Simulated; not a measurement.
## Run report: C7H2, geometry relaxation (part 3 of 3)

The same run, continued: C7H2 (slab, 36 atoms in the cell); DFT PBE, scalar-relativistic, plane waves, PAW, no spin polarisation; cutoff 420 eV, 5×5×1 k-mesh, Gaussian smearing of 0.05 eV. The structure derives from an entry of the Crystallography Open Database. The input holds or restrains some coordinates.

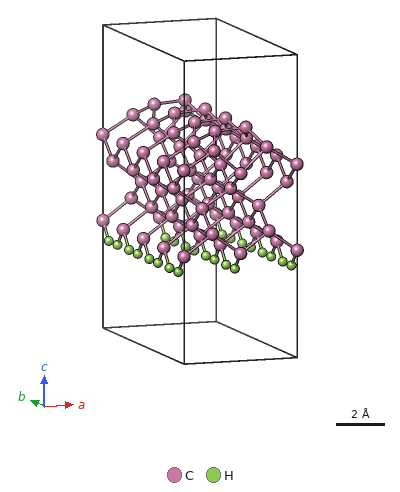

*The geometry at step 3 of the log (ball-and-stick view of the 1 × 2 repeat of the cell, with the vacuum cut short, seen slightly off an axis).*

## Output, continued
```
--- Relaxed structure (4 steps of the walk, 4 accepted, 0 SCFs on fresh bases) ---
  F+E_penalty+E_count = -7135.52329954 eV   max|allowed force component| = 9.933e-3 eV/Å
  atoms:
    - { symbol: C, position: [0.5, 0.5, 0.24668610490000004] }
    - { symbol: C, position: [0.5, 0.0, 0.24668610490000004] }
    - { symbol: C, position: [0.0, 0.5, 0.24668610490000004] }
    - { symbol: C, position: [0.0, 0.0, 0.24668610490000004] }
    - { symbol: C, position: [0.75, 0.5, 0.294028991] }
    - { symbol: C, position: [0.75, 0.0, 0.294028991] }
    - { symbol: C, position: [0.25, 0.5, 0.294028991] }
    - { symbol: C, position: [0.25, 0.0, 0.294028991] }
    - { symbol: C, position: [0.75, 0.75, 0.3413718772] }
    - { symbol: C, position: [0.75, 0.25, 0.3413718772] }
    - { symbol: C, position: [0.25, 0.75, 0.3413718772] }
    - { symbol: C, position: [0.25, 0.25, 0.3413718772] }
    - { symbol: C, position: [-0.0013960066653291101, 0.75, 0.39153428870142803] }
    - { symbol: C, position: [-0.0013923598735145317, 0.25, 0.3915350796333233] }
    - { symbol: C, position: [0.5006703985593358, 0.75, 0.3838416896343959] }
    - { symbol: C, position: [0.5006592108241511, 0.25, 0.3838439012308292] }
    - { symbol: C, position: [-0.0020504210474086614, 8.000836793193105e-6, 0.4410240902120316] }
    - { symbol: C, position: [-0.0020504210474086614, 0.4999919991632068, 0.4410240902120316] }
    - { symbol: C, position: [0.5020259155964544, -7.725502847072002e-6, 0.4272471235365265] }
    - { symbol: C, position: [0.5020259155964544, 0.5000077255028471, 0.4272471235365265] }
    - { symbol: C, position: [0.265419773374813, 2.97535974487708e-6, 0.48169808562053323] }
    - { symbol: C, position: [0.265419773374813, 0.4999970246402552, 0.48169808562053323] }
    - { symbol: C, position: [0.7303556276099384, -4.596164691264218e-6, 0.48372215356579773] }
    - { symbol: C, position: [0.7303556276099384, 0.5000045961646913, 0.48372215356579773] }
    - { symbol: C, position: [0.36331377163656425, 0.25, 0.5141925563] }
    - { symbol: C, position: [0.3633677338390487, 0.75, 0.5141925563] }
    - { symbol: C, position: [0.6349866182989206, 0.25, 0.519588757032885] }
    - { symbol: C, position: [0.6350322864284736, 0.75, 0.5196284527173094] }
    - { symbol: H, position: [0.5, 0.642297379, 0.2067119476] }
    - { symbol: H, position: [0.5, 0.357702621, 0.2067119476] }
    - { symbol: H, position: [0.5, 0.142297379, 0.2067119476] }
    - { symbol: H, position: [0.5, -0.142297379, 0.2067119476] }
    - { symbol: H, position: [0.0, 0.3577812996, 0.2066501452] }
    - { symbol: H, position: [0.0, 0.6422187004, 0.2066501452] }
    - { symbol: H, position: [0.0, -0.1422187004, 0.2066501452] }
    - { symbol: H, position: [0.0, 0.1422187004, 0.2066501452] }
```

## Trajectory as extended XYZ (Å, eV, eV/Å), 4 frames, from step=1 to step=4
```
36
Lattice="5.0508 0.0000 0.0000 0.0000 5.0508 0.0000 0.0000 0.0000 18.8596" Properties=species:S:1:pos:R:3:forces:R:3 step=1 energy=-7135.44279
C     2.5254    2.5254    4.6524    0.0030  -0.0005   1.8217
C     2.5254    0.0000    4.6524    0.0030   0.0005   1.8217
C     0.0000    2.5254    4.6524   -0.0039   0.0024   1.6417
C     0.0000    0.0000    4.6524   -0.0039  -0.0024   1.6417
C     3.7881    2.5254    5.5453    0.6471  -0.0065  -1.7306
C     3.7881    0.0000    5.5453    0.6471   0.0065  -1.7306
C     1.2627    2.5254    5.5453   -0.6527  -0.0073  -1.7016
C     1.2627    0.0000    5.5453   -0.6527   0.0073  -1.7016
C     3.7881    3.7881    6.4381    0.7456   0.0000  -0.6222
C     3.7881    1.2627    6.4381    0.7317   0.0000  -0.4665
C     1.2627    3.7881    6.4381   -0.7990   0.0000  -0.5632
C     1.2627    1.2627    6.4381   -0.6790   0.0000  -0.4046
C    -0.0050    3.7881    7.3931   -0.0014   0.0000   0.0121
C    -0.0021    1.2627    7.3971   -0.0385   0.0000  -0.0189
C     2.5261    3.7881    7.2494    0.0272   0.0000  -0.0688
C     2.5282    1.2627    7.2555   -0.1033   0.0000  -0.1365
C    -0.0054   -0.0056    8.3369   -0.0628   0.1427  -0.1266
C    -0.0054    2.5310    8.3369   -0.0628  -0.1427  -0.1266
C     2.5302   -0.0112    8.0807    0.3390   0.4908  -0.4305
C     2.5302    2.5367    8.0807    0.3390  -0.4908  -0.4305
C     1.3473   -0.0121    9.1240   -0.6668   0.6534  -1.0273
C     1.3473    2.5375    9.1240   -0.6668  -0.6534  -1.0273
C     3.6923   -0.0030    9.1432   -0.0471  -0.0399  -0.1087
C     3.6923    2.5284    9.1432   -0.0471   0.0399  -0.1087
C     1.8400    1.2627    9.6975    0.2613   0.0000   2.5605
C     1.8293    3.7881    9.6975    0.9354   0.0000   3.0416
C     3.2115    1.2627    9.8141   -0.0164   0.0000  -0.0355
C     3.2102    3.7881    9.8270   -0.1726   0.0000  -0.0529
H     2.5254    3.2441    3.8985   -0.0004   0.0000   0.0099
H     2.5254    1.8067    3.8985   -0.0006   0.0001   0.0108
H     2.5254    0.7187    3.8985   -0.0006  -0.0001   0.0108
H     2.5254   -0.7187    3.8985   -0.0004   0.0000   0.0099
H     0.0000    1.8071    3.8973    0.0002  -0.0011   0.0097
H     0.0000    3.2437    3.8973   -0.0003   0.0018   0.0077
H     0.0000   -0.7183    3.8973   -0.0003  -0.0018   0.0077
H     0.0000    0.7183    3.8973    0.0002   0.0011   0.0097
36
Lattice="5.0508 0.0000 0.0000 0.0000 5.0508 0.0000 0.0000 0.0000 18.8596" Properties=species:S:1:pos:R:3:forces:R:3 step=2 energy=-7135.51175
C     2.5254    2.5254    4.6524    0.0062  -0.0004   1.8192
C     2.5254    0.0000    4.6524    0.0062   0.0004   1.8192
C     0.0000    2.5254    4.6524   -0.0066   0.0017   1.6367
C     0.0000    0.0000    4.6524   -0.0066  -0.0017   1.6367
C     3.7881    2.5254    5.5453    0.6719   0.0000  -1.8021
C     3.7881    0.0000    5.5453    0.6719   0.0000  -1.8021
C     1.2627    2.5254    5.5453   -0.6697   0.0009  -1.7588
C     1.2627    0.0000    5.5453   -0.6697  -0.0009  -1.7588
C     3.7881    3.7881    6.4381    0.8031   0.0000  -0.8882
C     3.7881    1.2627    6.4381    0.8154   0.0000  -0.8627
C     1.2627    3.7881    6.4381   -0.8123   0.0000  -0.7183
C     1.2627    1.2627    6.4381   -0.7718   0.0000  -0.6964
C    -0.0058    3.7881    7.3875   -0.0360   0.0000  -0.0403
C    -0.0038    1.2627    7.3879   -0.0816   0.0000   0.0054
C     2.5278    3.7881    7.2424    0.0633   0.0000  -0.0686
C     2.5284    1.2627    7.2422    0.0185   0.0000   0.0471
C    -0.0095   -0.0018    8.3223    0.0967   0.0335   0.0360
C    -0.0095    2.5273    8.3223    0.0967  -0.0335   0.0360
C     2.5369   -0.0043    8.0630    0.0276   0.1726  -0.0369
C     2.5369    2.5297    8.0630    0.0276  -0.1726  -0.0369
C     1.3459   -0.0056    9.0981   -0.3132   0.2950  -0.3996
C     1.3459    2.5310    9.0981   -0.3132  -0.2950  -0.3996
C     3.6911   -0.0017    9.1295    0.0102   0.0041  -0.0494
C     3.6911    2.5272    9.1295    0.0102  -0.0041  -0.0494
C     1.8389    1.2627    9.6975    0.1069   0.0000   2.0921
C     1.8332    3.7881    9.6975    0.4779   0.0000   2.2936
C     3.2113    1.2627    9.8034   -0.0400   0.0000  -0.0129
C     3.2120    3.7881    9.8132   -0.1907   0.0000  -0.1071
H     2.5254    3.2441    3.8985   -0.0015  -0.0002   0.0105
H     2.5254    1.8067    3.8985   -0.0014   0.0002   0.0107
H     2.5254    0.7187    3.8985   -0.0014  -0.0002   0.0107
H     2.5254   -0.7187    3.8985   -0.0015   0.0002   0.0105
H     0.0000    1.8071    3.8973    0.0014  -0.0017   0.0085
H     0.0000    3.2437    3.8973    0.0012   0.0020   0.0076
H     0.0000   -0.7183    3.8973    0.0012  -0.0020   0.0076
H     0.0000    0.7183    3.8973    0.0014   0.0017   0.0085
36
Lattice="5.0508 0.0000 0.0000 0.0000 5.0508 0.0000 0.0000 0.0000 18.8596" Properties=species:S:1:pos:R:3:forces:R:3 step=3 energy=-7135.52314
C     2.5254    2.5254    4.6524    0.0072  -0.0001   1.8182
C     2.5254    0.0000    4.6524    0.0072   0.0001   1.8182
C     0.0000    2.5254    4.6524   -0.0068   0.0001   1.6346
C     0.0000    0.0000    4.6524   -0.0068  -0.0001   1.6346
C     3.7881    2.5254    5.5453    0.6766   0.0002  -1.8288
C     3.7881    0.0000    5.5453    0.6766  -0.0002  -1.8288
C     1.2627    2.5254    5.5453   -0.6745   0.0005  -1.7786
C     1.2627    0.0000    5.5453   -0.6745  -0.0005  -1.7786
C     3.7881    3.7881    6.4381    0.8148   0.0000  -0.9842
C     3.7881    1.2627    6.4381    0.8165   0.0000  -0.9829
C     1.2627    3.7881    6.4381   -0.8137   0.0000  -0.7922
C     1.2627    1.2627    6.4381   -0.8137   0.0000  -0.7936
C    -0.0069    3.7881    7.3844   -0.0030   0.0000  -0.0190
C    -0.0066    1.2627    7.3845   -0.0098   0.0000  -0.0197
C     2.5288    3.7881    7.2394    0.0118   0.0000  -0.0274
C     2.5287    1.2627    7.2392    0.0138   0.0000  -0.0065
C    -0.0101   -0.0001    8.3171    0.0220   0.0002   0.0206
C    -0.0101    2.5255    8.3171    0.0220  -0.0002   0.0206
C     2.5363   -0.0002    8.0574   -0.0229   0.0029   0.0213
C     2.5363    2.5257    8.0574   -0.0229  -0.0029   0.0213
C     1.3414   -0.0004    9.0853   -0.0132   0.0194  -0.0256
C     1.3414    2.5258    9.0853   -0.0132  -0.0194  -0.0256
C     3.6896   -0.0001    9.1219    0.0079  -0.0046   0.0173
C     3.6896    2.5255    9.1219    0.0079   0.0046   0.0173
C     1.8361    1.2627    9.6975    0.0044   0.0000   1.8945
C     1.8359    3.7881    9.6975    0.0545   0.0000   1.9104
C     3.2084    1.2627    9.7981   -0.0089   0.0000   0.0132
C     3.2095    3.7881    9.8007   -0.0606   0.0000  -0.0299
H     2.5254    3.2441    3.8985   -0.0014  -0.0003   0.0107
H     2.5254    1.8067    3.8985   -0.0014   0.0003   0.0107
H     2.5254    0.7187    3.8985   -0.0014  -0.0003   0.0107
H     2.5254   -0.7187    3.8985   -0.0014   0.0003   0.0107
H     0.0000    1.8071    3.8973    0.0013  -0.0019   0.0079
H     0.0000    3.2437    3.8973    0.0013   0.0019   0.0079
H     0.0000   -0.7183    3.8973    0.0013  -0.0019   0.0079
H     0.0000    0.7183    3.8973    0.0013   0.0019   0.0079
36
Lattice="5.0508 0.0000 0.0000 0.0000 5.0508 0.0000 0.0000 0.0000 18.8596" Properties=species:S:1:pos:R:3:forces:R:3 step=4 energy=-7135.52330
C     2.5254    2.5254    4.6524    0.0074   0.0000   1.8182
C     2.5254    0.0000    4.6524    0.0074   0.0000   1.8182
C     0.0000    2.5254    4.6524   -0.0069   0.0000   1.6344
C     0.0000    0.0000    4.6524   -0.0069   0.0000   1.6344
C     3.7881    2.5254    5.5453    0.6760  -0.0001  -1.8303
C     3.7881    0.0000    5.5453    0.6760   0.0001  -1.8303
C     1.2627    2.5254    5.5453   -0.6753   0.0000  -1.7798
C     1.2627    0.0000    5.5453   -0.6753   0.0000  -1.7798
C     3.7881    3.7881    6.4381    0.8140   0.0000  -0.9854
C     3.7881    1.2627    6.4381    0.8129   0.0000  -0.9843
C     1.2627    3.7881    6.4381   -0.8160   0.0000  -0.7949
C     1.2627    1.2627    6.4381   -0.8161   0.0000  -0.7946
C    -0.0071    3.7881    7.3842   -0.0050   0.0000   0.0002
C    -0.0070    1.2627    7.3842   -0.0060   0.0000  -0.0007
C     2.5288    3.7881    7.2391    0.0038   0.0000   0.0011
C     2.5287    1.2627    7.2392    0.0062   0.0000   0.0002
C    -0.0104    0.0000    8.3175    0.0046  -0.0027   0.0017
C    -0.0104    2.5254    8.3175    0.0046   0.0027   0.0017
C     2.5356    0.0000    8.0577   -0.0057  -0.0006   0.0042
C     2.5356    2.5255    8.0577   -0.0057   0.0006   0.0042
C     1.3406    0.0000    9.0846    0.0032  -0.0022   0.0001
C     1.3406    2.5254    9.0846    0.0032   0.0022   0.0001
C     3.6889    0.0000    9.1228    0.0042  -0.0003   0.0022
C     3.6889    2.5254    9.1228    0.0042   0.0003   0.0022
C     1.8350    1.2627    9.6975   -0.0027   0.0000   1.8949
C     1.8353    3.7881    9.6975   -0.0099   0.0000   1.8944
C     3.2072    1.2627    9.7992    0.0033   0.0000   0.0027
C     3.2074    3.7881    9.8000    0.0019   0.0000  -0.0097
H     2.5254    3.2441    3.8985   -0.0015  -0.0003   0.0107
H     2.5254    1.8067    3.8985   -0.0015   0.0003   0.0107
H     2.5254    0.7187    3.8985   -0.0015  -0.0003   0.0107
H     2.5254   -0.7187    3.8985   -0.0015   0.0003   0.0107
H     0.0000    1.8071    3.8973    0.0013  -0.0019   0.0079
H     0.0000    3.2437    3.8973    0.0013   0.0019   0.0079
H     0.0000   -0.7183    3.8973    0.0013  -0.0019   0.0079
H     0.0000    0.7183    3.8973    0.0013   0.0019   0.0079
```

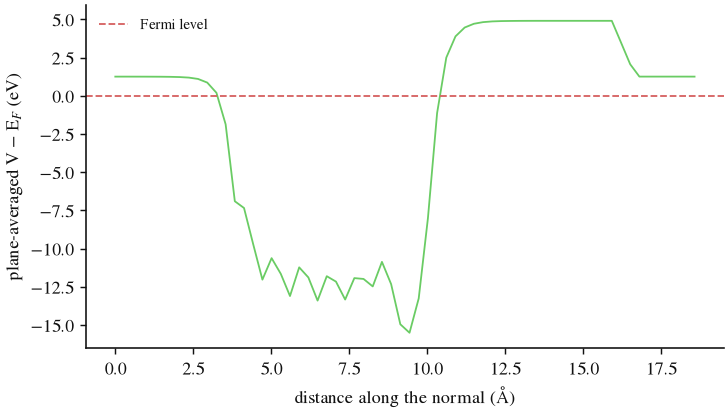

*Plane average of the electrostatic potential energy of an electron across the cell, from the Fermi level.*

The vacuum level lies 4.91 eV above the Fermi level on the upper side and 1.26 eV on the lower.

## Results in brief

| quantity | value |
| --- | --- |
| outcome | converged under the restraints of the input |
| electrons treated | 120 |
| free energy | −7135.5233 eV |
| vacuum level above the Fermi level, top face | 4.91 eV |
| vacuum level above the Fermi level, bottom face | 1.26 eV |
| Fermi energy | 2.917 eV |
| gap on the k-point mesh | 1.30 eV |
| final volume | 481.13 Å³ |
| vacuum level above the Fermi level (upper face) | 4.91 eV |
| largest force (length of the vector) at the end, held atoms and coordinates included | 1.951 eV/Å |
| wall time | 18 s (CPU time 68 s) |
| peak memory | 1.4 GiB |

Hardware: 4 threads of AMD EPYC 9R45 (Zen 5). The host was shared with other jobs. The program was a development build.
